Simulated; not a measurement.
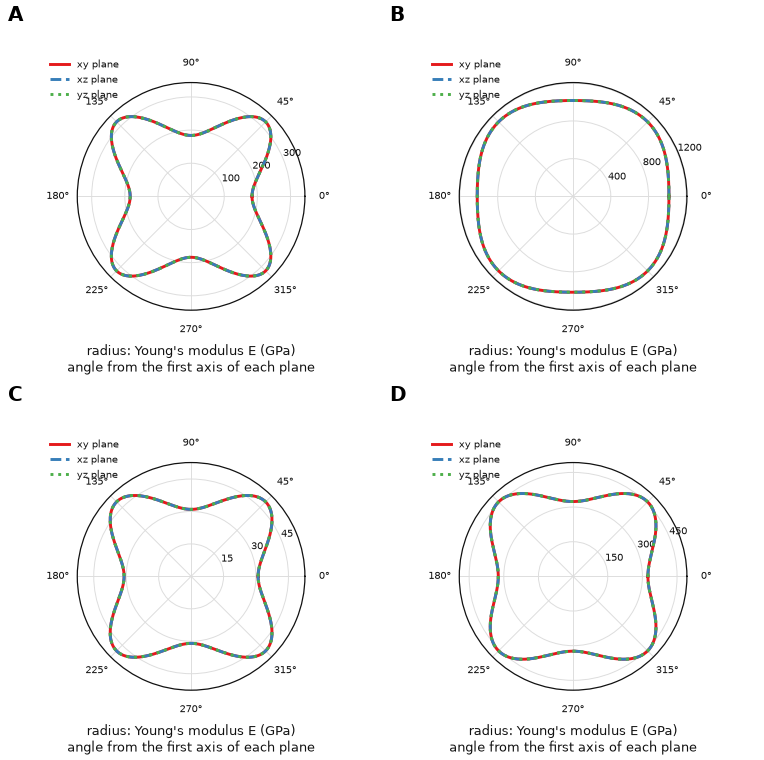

Each panel shows the Young's modulus as a function of direction in the xy, xz and yz planes for one of these solids: AlN, F-43m (No. 216), 10.4 Å³/atom; C, Fd-3m (No. 227), 5.7 Å³/atom; CuI, F-43m (No. 216), 27.9 Å³/atom; SiC, F-43m (No. 216), 10.3 Å³/atom.

Method: all-electron LAPW DFT, no spin polarisation; elastic constants in Voigt order on the axes of the given cell. Level: LDA.

### Match the panels to the solids.

A is AlN (E along x, y, z: 184, 184, 184 GPa); B is C (E along x, y, z: 1020, 1020, 1020 GPa); C is CuI (E along x, y, z: 31, 31, 31 GPa); D is SiC (E along x, y, z: 324, 324, 324 GPa).

For AlN, limits of the calculation: cell stressed by over 3 GPa.

For C, limits of the calculation: cell stressed by over 3 GPa.

For CuI, limits of the calculation: cell stressed by over 3 GPa.

For SiC, limits of the calculation: cell stressed by over 3 GPa.

Time and hardware: 4 timed runs behind this (LDA elastic-constant; inputs of 2 atoms) took 36 s to 3.3 min of wall time each, on one thread of various Arm Neoverse and Intel Xeon processors. The hosts were shared, and the program was a development build.
